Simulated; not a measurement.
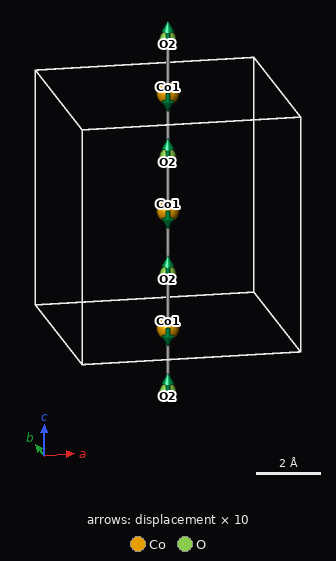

This is a relaxation of a wire of composition CoO. The starting structure is drawn; green arrows show the displacements (the part carried along by the change of the cell is left out), 10 times their true length.

The picture is a ball-and-stick view of the 2 repeat of the cell, with the vacuum cut short, seen slightly off an axis.

Case: dimerised chain of atoms.

These are results of DFT PBE, scalar-relativistic, plane waves, PAW, not measurements. (plane-wave cutoff 420 eV; k-point mesh 1 × 1 × 17; occupations gaussian; smearing width 0.05 eV; collinear spin; cell relaxed at fixed a, b, alpha, beta, gamma; force threshold 0.01 eV/Å; at most 45 steps)

What happened in the run?

The largest moves relative to the layer's centre, 0.061 Å, are those of Co1 and O2. Largest moves by element: Co 0.061 Å, O 0.061 Å. Along the periodic axis the drawn cell goes c 7.647 → 6.929 Å (−9.4 %). Near-neighbour distances that change, for instance: Co1–O2 2.046 → 1.732 Å, Co1–O2 (another image) 1.778 → 1.732 Å. Over 5 accepted moves (8 points after the start) the energy falls by 0.702 eV per cell of the calculation. Largest force component: 1.1 eV/Å at the start, under 0.0001 eV/Å at the end. The line search rejected the trial step at point 2 of the run, counted from 0. At 2 points the geometry stayed and the basis and grid were re-selected for the new cell (energy shift of 4.7 meV per cell of the calculation at most each time). Cost: 67 s on 2 threads of Arm Neoverse V1, on a shared host, peak memory 0.54 GiB.

Limits of the set-up: the k-point mesh may be coarse for a cell with partly filled bands.
